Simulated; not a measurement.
**SiC: geometry relaxation (part 1 of 2)**

- system: SiC (slab, 8 atoms in the cell)
- method: DFT PBEsol, scalar-relativistic, plane waves, PAW, no spin polarisation

The structure derives from an entry of the Crystallography Open Database. The input holds or restrains some coordinates. It belongs to a series of runs on one base structure; here: clean slab, lower half held.

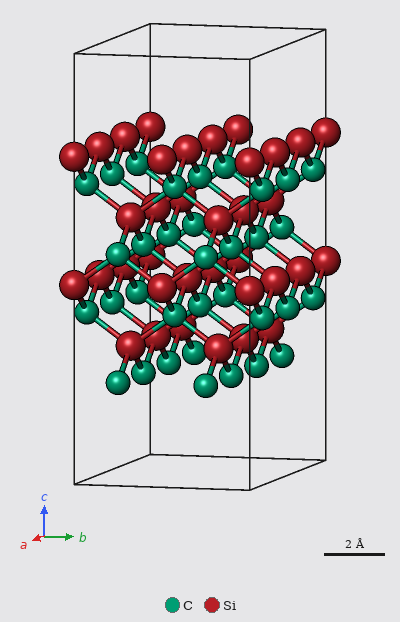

Figure 1. The starting structure (ball-and-stick view of the 3 × 2 repeat of the cell, with the vacuum cut short, seen slightly off an axis). An atom can appear more than once, as a periodic image.

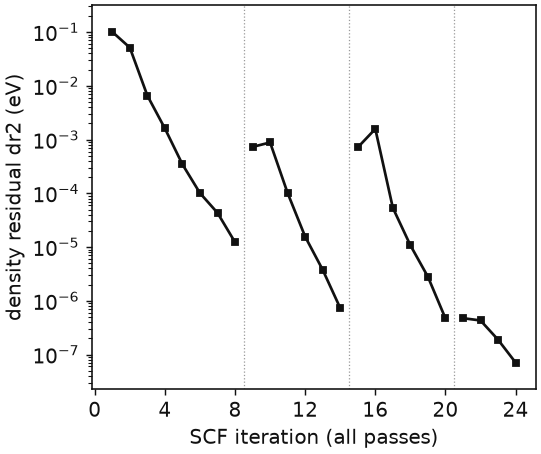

Figure 2. Convergence of the self-consistent field: density residual dr2 against the SCF iteration. The dotted lines part the SCF passes of the relaxation: geometry steps, rejected trials and re-solves on a re-selected basis. The passes take 8, 6, 6 and 4 iterations.

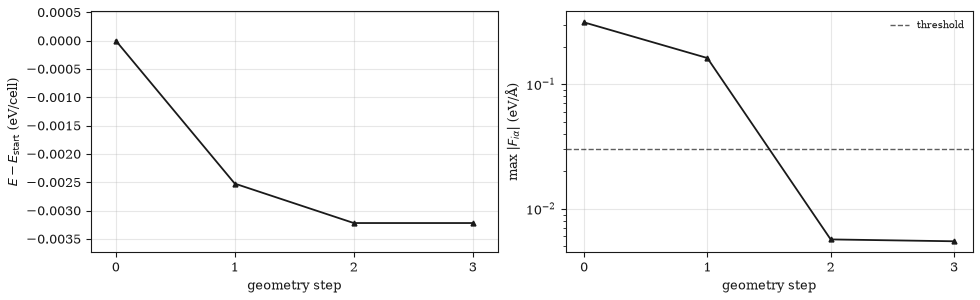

Figure 3. Progress of the restrained relaxation, step by step (the first geometry is step 0 here and step 1 in the log).

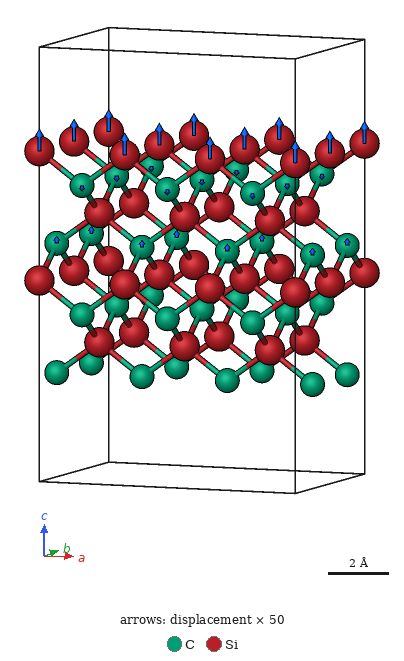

Figure 4. The starting structure with the displacements as blue arrows, magnified 50 times (ball-and-stick view of the 3 × 2 repeat of the cell, with the vacuum cut short, seen slightly off an axis). The energy falls by 3.2 meV per cell of the calculation in 3 geometry steps. The largest force component left free by the constraints goes from 0.31 to 0.0055 eV/Å. The atom that moves furthest is Si8 (0.015 Å). Largest moves by element: Si 0.015 Å, C 0.005 Å. The cell doesn't change. Distances before and after: C7–Si8 1.886 → 1.898 Å. (Atoms are counted from 1 in the order of the input.)

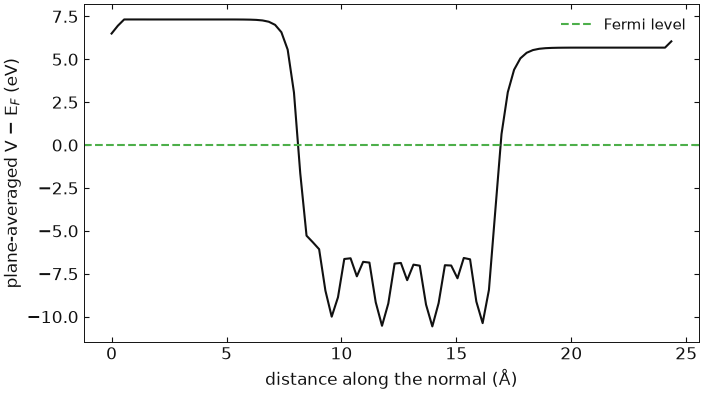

Figure 5. Plane average of the electrostatic potential energy of an electron across the cell, from the Fermi level. The vacuum level lies 5.68 eV above the Fermi level on the upper side and 7.32 eV on the lower.

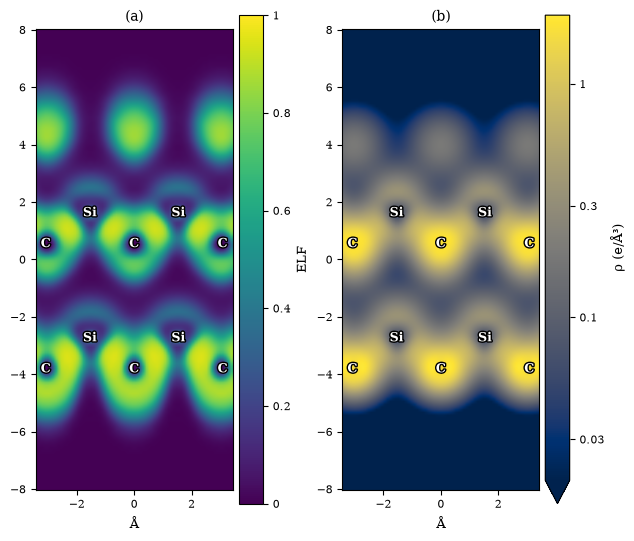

Figure 6. (a) ELF; (b) valence electron density on the (010) plane of the calculation cell, a cut from vacuum to vacuum. Atoms in the plane: C and Si. The density dies away to nearly zero in the vacuum. The fields are those of the smooth PAW valence density.

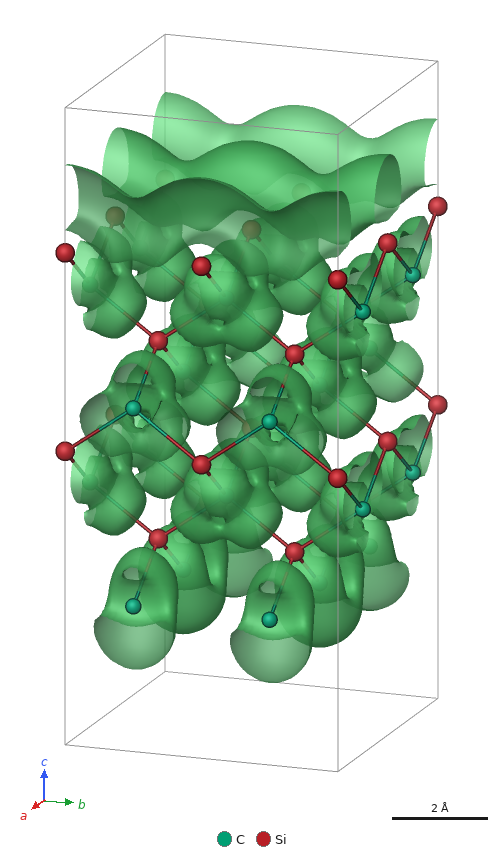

Figure 7. Isosurface of the electron localisation function at 0.7 (green), seen slightly off an axis. Only the valence region is drawn (cores and ρ < 0.01 e/Å³ removed). Sticks mark near contacts. Values along some short contacts: Si–C (1.88 Å): the ELF peaks at about 0.90 between the atoms, which marks a shared electron pair.

The input that produced these results follows, with the program's output.

## Input file
```yaml
crystal:
  lattice:
    - [3.0806203182, 0.0, 0.0]
    - [0.0, 3.0806203182, 0.0]
    - [0.0, 0.0, 24.6241463104]
  atoms:
    - { symbol: C, position: [0.0, 0.5, 0.3451896319] }
    - { symbol: Si, position: [0.5, 0.5, 0.3894211656] }
    - { symbol: C, position: [0.5, 0.0, 0.4336526994] }
    - { symbol: Si, position: [0.0, 0.0, 0.4778842331] }
    - { symbol: C, position: [0.0, 0.5, 0.5221157669] }
    - { symbol: Si, position: [0.5, 0.5, 0.5663473006] }
    - { symbol: C, position: [0.5, 0.0, 0.6105788344] }
    - { symbol: Si, position: [0.0, 0.0, 0.6548103681] }
basis:
  ecutwfc: 420
kpoints:
  mp_grid: { grid: [9, 9, 1] }
hamiltonian:
  xc: pbesol
scf:
  occupations: { method: gaussian, width: 0.05 }
output:
  forces: true
  eigenvalues: true
  write_density: true
  write_potential: true
  elf: true
  volumetric_format: npy
relax:
  adjacent_minimum: "off"
  f_tol: 0.03
  max_steps: 70
  constraints: [{ sites: [0, 1, 2, 3] }]
efield:
  axis: 3
  dipole_correction: true
  ramp_width: 0.04
```

Command:
```bash
dft run input.yaml --threads 2 --pin off --max-ram 5120MiB --backend cpu --events-out ev --progress --plain --runs-dir out
```

## The program's output
```
Engine: dft, x86_64-unknown-linux-gnu
Pseudopotentials: kind: paw
Pseudopotential: C, paw, valence charge 4, recommended cutoff 420 eV (normal), C.paw
Pseudopotential: Si, paw, valence charge 4, recommended cutoff 420 eV (normal), Si.paw
Functional definition: PBEsol
  exchange = pbesol_x
  correlation = pbesol_c
Crystal: 8 atoms, lattice volume = 233.689 Å³
Basis set: ecut = 420 eV, 4587 PW (Γ), exchange–correlation on 48×48×360 points (8 copies of the dense FFT grid, shifted against one another)
Bands: 24, of which v1, the nominal top of the filled ones, is band 16 counted from 1 (15 counted from 0)
Symmetry: 4 space group operations
Space group: Pmm2 (ITA 25), of the structure as read, at distance tolerance 6.2e-5 Å
k-points: 25 of 81
Non-local potential: C, projectors of the file, l = 0: 2, l = 1: 2, l = 2: 1
Non-local potential: Si, projectors of the file, l = 0: 2, l = 1: 2, l = 2: 2
PAW form: soft (Blöchl's): semilocal exchange-correlation on the pseudo side does not see the compensation charge
PAW frozen core: C, regenerated for the run's functional, and the local potential with it (the file was generated under x = pbe(κ = 0.804, μ = 0.2195149727645171), c = pbe(β = 0.06672455060314922))
PAW frozen core: Si, regenerated for the run's functional, and the local potential with it (the file was generated under x = pbe(κ = 0.804, μ = 0.2195149727645171), c = pbe(β = 0.06672455060314922))
PAW one-centre angular grid: C, 110 points (default); XC on 64 Gauss nodes
PAW one-centre angular grid: Si, 110 points (default); XC on 64 Gauss nodes
Initial density: superposition of atomic densities (neutral atoms: chi_scale 0, normalization atom), corrected by the library's trained network
Initial wavefunctions: pseudopotential atomic-orbital guess
Functional: x = pbesol(κ = 0.804, μ = 0.12345679012345678), c = pbesol(β = 0.046)
SCF iter   1: F=—  HF=-3468.452269 eV  |F-HF|=—  |Δ(HF+E_count)|=         —  Δρ=5.78e-3  dr2=1.01e-1  ethr=1.77e-3  p=0.086 e·Å  D=6.68e-2 V/Å  ΔV_dip=-1.64 eV  dr2_dipole=5.06e-6  V_vac-E_F(+/−)=5.62/7.26 eV  ⟨swp⟩=9.7  Hψ=4501  notcnv=0  defer=20
efield: sawtooth ramp at fractional position 0.9800 (placed from the atoms, in the widest stretch of the axis that holds none; the zero of the levels goes with the place), width 0.0400; the density the first Hamiltonian is built on has a dipole p = 0.086 e·Å; the dipole correction subtracts the counter field D = 6.68e-2 V/Å, which shifts the + side's vacuum level by -1.64 eV against the − side's; the planar-averaged density in the ramp window peaks in size at 2.9e-5 e/Å³
preconditioner: auto → LDOS  [metal: Δε(μ)=0.008 eV  Ē_g=10.306 eV  σ=0.050 eV  W_gap=0.09  n_scr=14 (ndim 8)  ℏωp=13.7 eV  f_vac=0.544  D(μ)=2.75/eV (n_scr^D=10)  β→1.0]
SCF iter   2: F=—  HF=-3468.437151 eV  |F-HF|=—  |Δ(HF+E_count)|=   1.51e-2  Δρ=4.04e-3  dr2=5.14e-2  ethr=3.14e-4  p=0.079 e·Å  D=6.08e-2 V/Å  ΔV_dip=-1.50 eV  dr2_dipole=1.93e-3  V_vac-E_F(+/−)=5.71/7.20 eV  ⟨swp⟩=3.2  Hψ=1408  notcnv=0  defer=65
SCF iter   3: F=—  HF=-3468.426060 eV  |F-HF|=—  |Δ(HF+E_count)|=   1.11e-2  Δρ=1.47e-3  dr2=6.58e-3  ethr=1.60e-4  p=0.081 e·Å  D=6.30e-2 V/Å  ΔV_dip=-1.55 eV  dr2_dipole=7.72e-5  V_vac-E_F(+/−)=5.68/7.23 eV  ⟨swp⟩=2.4  Hψ=1083  notcnv=0  defer=65
SCF iter   4: F=—  HF=-3468.425208 eV  |F-HF|=—  |Δ(HF+E_count)|=   8.52e-4  Δρ=7.30e-4  dr2=1.61e-3  ethr=2.06e-5  p=0.083 e·Å  D=6.41e-2 V/Å  ΔV_dip=-1.58 eV  dr2_dipole=8.23e-5  V_vac-E_F(+/−)=5.69/7.27 eV  ⟨swp⟩=2.4  Hψ=1083  notcnv=0  defer=65
SCF iter   5: F=—  HF=-3468.425217 eV  |F-HF|=—  |Δ(HF+E_count)|=   8.77e-6  Δρ=3.23e-4  dr2=3.46e-4  ethr=5.04e-6  p=0.085 e·Å  D=6.56e-2 V/Å  ΔV_dip=-1.62 eV  dr2_dipole=3.68e-5  V_vac-E_F(+/−)=5.69/7.30 eV  ⟨swp⟩=2.9  Hψ=929  notcnv=0  defer=65
SCF iter   6: F=—  HF=-3468.425221 eV  |F-HF|=—  |Δ(HF+E_count)|=   4.11e-6  Δρ=1.23e-4  dr2=1.01e-4  ethr=1.08e-6  p=0.085 e·Å  D=6.59e-2 V/Å  ΔV_dip=-1.62 eV  dr2_dipole=1.04e-6  V_vac-E_F(+/−)=5.70/7.32 eV  ⟨swp⟩=2.6  Hψ=902  notcnv=0  defer=65
SCF iter   7: F=—  HF=-3468.425222 eV  |F-HF|=—  |Δ(HF+E_count)|=   1.33e-6  Δρ=7.79e-5  dr2=4.33e-5  ethr=3.17e-7  p=0.086 e·Å  D=6.64e-2 V/Å  ΔV_dip=-1.64 eV  dr2_dipole=1.02e-5  V_vac-E_F(+/−)=5.69/7.33 eV  ⟨swp⟩=2.4  Hψ=774  notcnv=0  defer=65
SCF iter   8: F=-3468.425211 eV  HF=-3468.425220 eV  |F-HF|=9.68e-6  |Δ(HF+E_count)|=   1.61e-6  Δρ=3.76e-5  dr2=1.23e-5  ethr=7.03e-8  p=0.086 e·Å  D=6.64e-2 V/Å  ΔV_dip=-1.64 eV  dr2_dipole=1.04e-6  V_vac-E_F(+/−)=5.70/7.33 eV  ⟨swp⟩=24.3  Hψ=7059  notcnv=0
SCF 1 converged in 8 iterations: F = -3468.425211 eV  dr2 = 1.23e-5
  Residual-converged pass: ⟨swp⟩=1.0  Hψ=701  notcnv=0  max |occ|·‖R‖ = 7.1e-9 eV (tolerance 1.0e-8 eV)  dr2=1.23e-5  dr2_onsite=4.28e-8  max |Δocc| = 2.4e-10
  greatest PAW one-centre occupation: 0.687 electrons in one spin orbital (limit 2), on the C atom at site 0 (counted from 0), in its partial waves of l = 0
relax step   1: F+E_penalty+E_count = -3468.42521070 eV  Δ(F+E_penalty+E_count) = +0.000e0 eV  max|allowed force component| = 3.132e-1 eV/Å  Δτ_max = 0.0000 Å  (8 SCF iters, dr2 threshold 2.25e-5 eV, accepted)
Initial density: handed on by an earlier stage of this run
Initial wavefunctions: those handed on with the density
iter 1 solved again at ethr=2.20e-6 eV; its pass at ethr=3.10e-3 eV (dr2=7.04e-4 eV) is discarded
SCF iter   1: F=—  HF=-3468.427910 eV  |F-HF|=—  |Δ(HF+E_count)|=         —  Δρ=3.83e-4  dr2=7.31e-4  ethr=2.20e-6  p=0.086 e·Å  D=6.64e-2 V/Å  ΔV_dip=-1.64 eV  dr2_dipole=2.62e-5  V_vac-E_F(+/−)=5.70/7.33 eV  ⟨swp⟩=2.4  Hψ=2108  notcnv=0  defer=65
efield: sawtooth ramp at fractional position 0.9800 (handed on by an earlier solve), width 0.0400; the density the first Hamiltonian is built on has a dipole p = 0.086 e·Å; the dipole correction subtracts the counter field D = 6.64e-2 V/Å, which shifts the + side's vacuum level by -1.64 eV against the − side's; the planar-averaged density in the ramp window peaks in size at 3.2e-7 e/Å³
preconditioner: auto → LDOS  [metal: Δε(μ)=0.011 eV  Ē_g=10.329 eV  σ=0.050 eV  W_gap=0.13  n_scr=14 (ndim 8)  ℏωp=13.7 eV  f_vac=0.540  D(μ)=2.80/eV (n_scr^D=10)  β→1.0]
SCF iter   2: F=—  HF=-3468.427951 eV  |F-HF|=—  |Δ(HF+E_count)|=   4.04e-5  Δρ=3.11e-4  dr2=8.84e-4  ethr=2.20e-6  p=0.087 e·Å  D=6.75e-2 V/Å  ΔV_dip=-1.66 eV  dr2_dipole=9.66e-5  V_vac-E_F(+/−)=5.67/7.33 eV  ⟨swp⟩=2.4  Hψ=992  notcnv=0  defer=65
SCF iter   3: F=—  HF=-3468.427751 eV  |F-HF|=—  |Δ(HF+E_count)|=   2.00e-4  Δρ=7.62e-5  dr2=1.01e-4  ethr=2.20e-6  p=0.085 e·Å  D=6.61e-2 V/Å  ΔV_dip=-1.63 eV  dr2_dipole=6.58e-6  V_vac-E_F(+/−)=5.70/7.33 eV  ⟨swp⟩=2.0  Hψ=817  notcnv=0  defer=65
SCF iter   4: F=—  HF=-3468.427737 eV  |F-HF|=—  |Δ(HF+E_count)|=   1.38e-5  Δρ=4.31e-5  dr2=1.56e-5  ethr=3.14e-7  p=0.086 e·Å  D=6.66e-2 V/Å  ΔV_dip=-1.64 eV  dr2_dipole=6.90e-6  V_vac-E_F(+/−)=5.69/7.33 eV  ⟨swp⟩=2.4  Hψ=839  notcnv=0  defer=65
iter 5 did not close the SCF: its close was put off until two iterations running show no level that it waits for move by more than its bar (scf_convergence_deferred on its scf_iter line)
SCF iter   5: F=-3468.427731 eV  HF=-3468.427735 eV  |F-HF|=4.09e-6  |Δ(HF+E_count)|=   1.55e-6  Δρ=1.81e-5  dr2=3.77e-6  ethr=1.92e-8  p=0.086 e·Å  D=6.65e-2 V/Å  ΔV_dip=-1.64 eV  dr2_dipole=1.39e-6  V_vac-E_F(+/−)=5.69/7.33 eV  ⟨swp⟩=21.0  Hψ=6474  notcnv=0
SCF iter   6: F=-3468.427735 eV  HF=-3468.427736 eV  |F-HF|=4.71e-7  |Δ(HF+E_count)|=   1.52e-7  Δρ=1.03e-5  dr2=7.32e-7  ethr=1.18e-8  p=0.086 e·Å  D=6.64e-2 V/Å  ΔV_dip=-1.64 eV  dr2_dipole=1.15e-7  V_vac-E_F(+/−)=5.69/7.32 eV  ⟨swp⟩=13.1  Hψ=5201  notcnv=0
SCF 2 converged in 6 iterations: F = -3468.427735 eV  dr2 = 7.32e-7
```

A run of the PBEsol relaxation behind this (8 atoms in its input) took 43 s of wall time on 2 threads of Intel Xeon Platinum 8259CL (Skylake/Cascade Lake), with a peak memory of 0.56 GiB. The host was shared, so the time is rough. The program was a development build.
